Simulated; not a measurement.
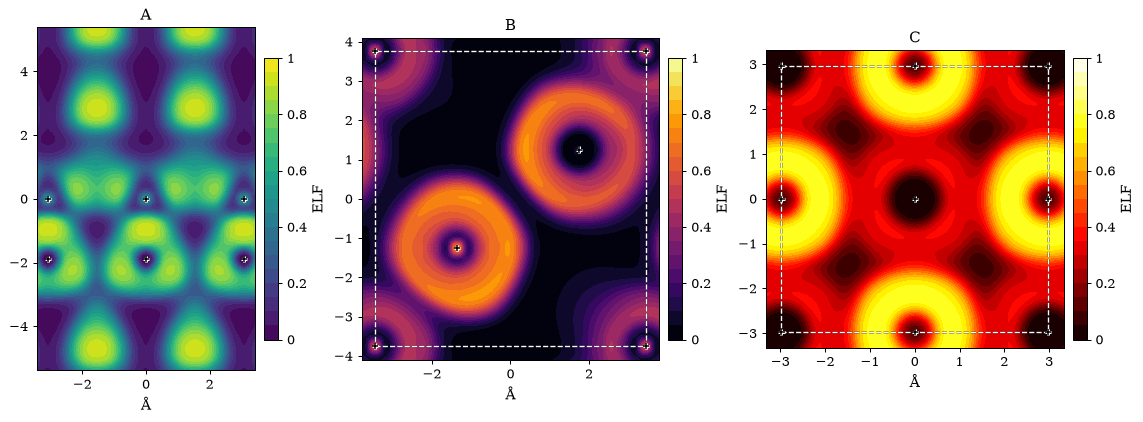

The ELF of 3 systems, each on a plane through atoms (crosses mark nuclei in the plane).

These are results of an electronic-structure code, DFT PBEsol, scalar-relativistic, plane waves, PAW, not measurements.

System 1: SnSe, the (100) plane of the conventional cell. Space group Fm-3m; a generated structure, not necessarily the stable one.

System 2: BiTeI, the (110) plane of the conventional cell. Space group P3m1; a cell that goes back to a database of computed crystals (as listed there, or changed since), not necessarily the ambient phase.

```
CELL_PARAMETERS angstrom
4.33553 0.00000 0.00000
-2.16776 3.75468 0.00000
0.00000 0.00000 6.87976
ATOMIC_POSITIONS crystal
Bi 0.00000 0.00000 0.92155
Te 0.66667 0.33333 0.67376
I 0.33333 0.66667 0.22399
```

System 3: SiC, the (100) plane of the conventional cell. Space group P6₃mc; a cell that goes back to a database of computed crystals (as listed there, or changed since), not necessarily the ambient phase.

```
CELL_PARAMETERS angstrom
3.07804 0.00000 0.00000
-1.53902 2.66566 0.00000
0.00000 0.00000 10.07570
ATOMIC_POSITIONS crystal
Si 0.66667 0.33333 0.93783
Si 0.33333 0.66667 0.43783
Si 0.00000 0.00000 0.68790
Si 0.00000 0.00000 0.18790
C 0.66667 0.33333 0.74982
C 0.33333 0.66667 0.24982
C 0.00000 0.00000 0.50045
C 0.00000 0.00000 0.00045
```

Which map belongs to which system?

Panel A is system 3, SiC: the plane holds Si and C. Si–C (1.89 Å): the ELF peaks at about 0.95 between the atoms, as expected for localised, covalent bonding. Panel B is system 2, BiTeI: the plane holds Bi, Te and I. Bi–Te (3.03 Å): the ELF peaks at about 0.65 in the valence shell of Te, 1.3 Å from its nucleus, and drops to about 0.35 between the two atoms. Panel C is system 1, SnSe: the plane holds Sn and Se. Sn–Se (2.97 Å): the ELF is about 0.40 at the midpoint.

Wall time of the runs: PBEsol cell relaxation (2 runs, 2 to 8 atoms), 11 to 18 s each on 1 to 4 threads; PBEsol single point (3 atoms), 23 s on one thread. They ran on various Intel Xeon processors. Launch command of the longest: `dft run input.yaml --threads 1 --pin off --max-ram 2560MiB --backend cpu --events-out ev --progress --plain --runs-dir out`. The times give a sense of scale, and aren't a controlled comparison. The hosts were shared with other jobs. The program was a development build.
